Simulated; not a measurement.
The cell below is SiGe (F-43m). Origin of the cell: the input geometry of an electronic-structure calculation (not necessarily at equilibrium).

```cif
data_structure
_symmetry_space_group_name_H-M 'F-43m'
_symmetry_Int_Tables_number 216
_cell_length_a 5.5429
_cell_length_b 5.5429
_cell_length_c 5.5429
_cell_angle_alpha 90.000
_cell_angle_beta 90.000
_cell_angle_gamma 90.000
_cell_volume 170.30
loop_
_atom_site_label
_atom_site_type_symbol
_atom_site_symmetry_multiplicity
_atom_site_Wyckoff_symbol
_atom_site_fract_x
_atom_site_fract_y
_atom_site_fract_z
_atom_site_occupancy
Si1 Si 4 a 0.00000 0.00000 0.00000 1
Ge1 Ge 4 d 0.25000 0.25000 0.75000 1
```

Hard-sphere model; covalent radii (Cordero): Si 1.11 Å, Ge 1.20 Å.

Q: Find the largest hole by geometry, and further ones that a grid search gives (radius above 0.15 Å; smaller ones may be missed, and maxima closer than 0.25 Å are merged).

A:
```
hole  site              x, y, z  radius (Å)     nearest atoms        shape
  V1    4c  0.250, 0.250, 0.250        1.29  4 Si (then 6 Ge)  tetrahedral
  V2    4b  0.000, 0.000, 0.500        1.20  4 Ge (then 6 Si)  tetrahedral
```

Nearest atoms are those whose sphere lies within 0.15 Å of the hole's sphere; in brackets, those within 0.5 Å. The largest sphere that fits anywhere has a diameter of 2.58 Å; the largest that can travel through the crystal, about 2.1 Å.

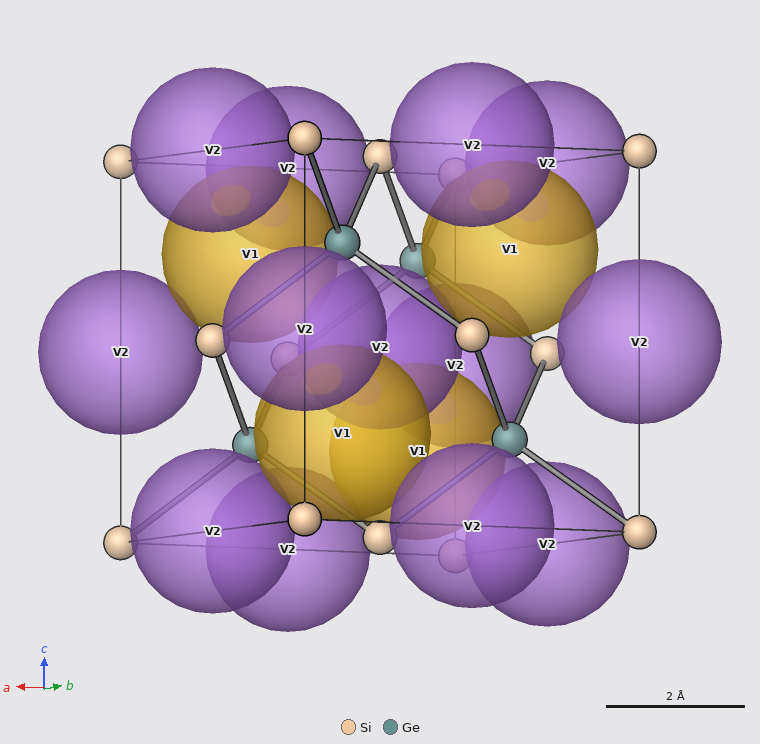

Translucent spheres (V1, V2) fill the 2 holes listed first by a grid search for holes with a radius above 0.15 Å (the largest is sure; smaller ones may be missed, and maxima closer than 0.25 Å are merged) at their true size; atoms are drawn smaller than their model radii. View from a free direction.

Time and hardware: the PBEsol single point behind this (16 atoms in its input) took 1.9 s on 4 threads of Intel Xeon 6975P-C (Granite Rapids). The command was `dft run input.yaml --threads 4 --pin off --max-ram 5120MiB --backend cpu --events-out ev --progress --plain --runs-dir out`. The host was shared, and the program was a development build.
